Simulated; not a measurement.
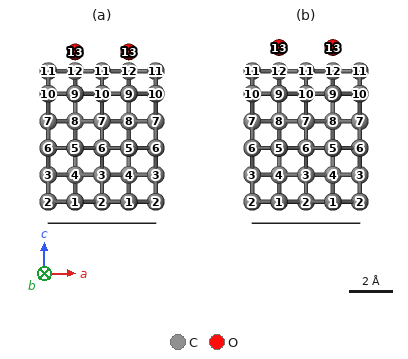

The structure of a slab of composition C12O (cut from the Fd-3m phase) before (left) and after (right) a constrained relaxation, at one scale.

The picture is a ball-and-stick view of the 2 × 1 repeat of the cell, outlined in the plane, without the vacuum, seen along the b axis.

Case: O over the place (2/4, 2/4) of the surface cell, its height relaxed. The slab is the (1 1 0) face of C with O on it. 12 atoms are held fixed.

All numbers below come from DFT PBEsol, scalar-relativistic, plane waves, PAW.

Input file:
```yaml
crystal:
  lattice:
    - [2.5129226041, 0.0, 0.0]
    - [0.0, 3.5538092279, 0.0]
    - [0.0, 0.0, 25.2823065103]
  atoms:
    - { symbol: C, position: [0.5, 0.0, 0.3362035025] }
    - { symbol: C, position: [0.0, 0.25, 0.3362035025] }
    - { symbol: C, position: [0.0, 0.5, 0.3859007602] }
    - { symbol: C, position: [0.5, 0.75, 0.3859007602] }
    - { symbol: C, position: [0.5, 0.0, 0.4355980179] }
    - { symbol: C, position: [0.0, 0.25, 0.4355980179] }
    - { symbol: C, position: [0.0, 0.5012213661, 0.4850750696] }
    - { symbol: C, position: [0.5, 0.7487786339, 0.4850750696] }
    - { symbol: C, position: [0.5, 0.0097937657, 0.5360759099] }
    - { symbol: C, position: [0.0, 0.2402062343, 0.5360759099] }
    - { symbol: C, position: [0.0, 0.5296167304, 0.5777788143] }
    - { symbol: C, position: [0.5, 0.7203832696, 0.5777788143] }
    - { symbol: O, position: [0.5, 1.0296167304, 0.6133768322], spin: 2.0 }
basis:
  ecutwfc: 420
kpoints:
  mp_grid: { grid: [11, 8, 1] }
hamiltonian:
  xc: pbesol
scf:
  occupations: { method: gaussian, width: 0.05 }
output:
  forces: true
  eigenvalues: true
  populations: true
magnetization:
  spin_polarized: true
relax:
  adjacent_minimum: "off"
  f_tol: 0.02
  max_steps: 25
  constraints:
    - { sites: [0, 1, 2, 3, 4, 5, 6, 7, 8, 9, 10, 11] }
    - { site: 12, fix: xy }
efield:
  axis: 3
  dipole_correction: true
  ramp_width: 0.04
```

Run as
```bash
dft run input.yaml --threads 2 --pin off --max-ram 5120MiB --backend cpu --events-out ev --progress --plain --runs-dir out
```

### What changed between the two?

The run was cut off at its time limit before the relaxation converged, so the last structure is only a point on the way. The atom that moves furthest is O13 (0.21 Å along the normal (+c)). C stays in place. The lattice vectors keep their values. Some distances before and after: C12–O13 1.420 → 1.559 Å. Bond angles that change, for instance: C9–C12–O13 85.0° → 90.9°. After 2 geometry steps the energy has fallen by 0.303 eV per cell of the calculation. Largest force component left free by the constraints: 3.2 eV/Å at the start, 0.23 eV/Å at the end. The program noted that the starting moments weren't kept. Cost: 3.5 min on 2 threads of Arm Neoverse V2, on a shared host, peak memory 0.71 GiB.

Limits of the set-up: the periodic images lie only 2.5 Å apart, so the values are limited by the cell's size.
